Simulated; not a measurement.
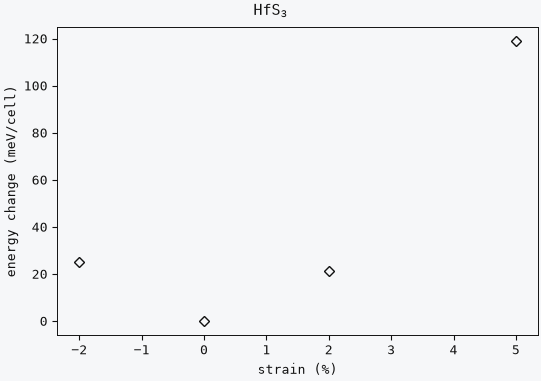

The plot gives the computed energy change against strain for HfS₃ (a slab or sheet, periodic in two directions).

The given structure:
```xyz
8
Lattice="3.5813 0.0000 0.0000 0.0000 5.0696 0.0000 0.0000 0.0000 37.7979" Properties=species:S:1:pos:R:3 pbc="T T T"
S     0.8953    3.1957   15.9613
S     0.8953    1.0969   15.9613
Hf    2.6860    2.1463   17.5174
S     2.6860    4.6811   18.4182
S     0.8953    2.1464   19.3797
Hf    0.8953    4.6812   20.2805
S     2.6860    0.6610   21.8366
S     2.6860    3.6318   21.8366
```

How it was computed, with an electronic-structure code: a free-standing sheet under strain in its plane, atoms relaxed at each strain, energy counts from the given unstrained cell, the sheet is isolated along c, plane waves with PAW datasets, Γ-centred k mesh. Level: PBE with D3(BJ), no spin polarisation.

wave cutoff 420 eV; k mesh 8×6×1; occupations Gaussian; smearing width 0.02 eV; boundary isolated; strain kind along y.

### Does the undistorted structure sit at the bottom of the curve?

Yes: the energy rises on both sides of the starting structure, which is therefore a minimum along this path.

Keep in mind: xc potential rough in thin density.

Wall-clock times with 8 atoms in the input: PBE+D3(BJ) relaxation (3 runs), 2.2 to 2.8 min each; PBE+D3(BJ) cell relaxation, 3 min. They ran on 2 threads of Intel Xeon Platinum 8488C (Sapphire Rapids). The times give a sense of scale, and aren't a controlled comparison. The hosts were shared, and the program was a development build.
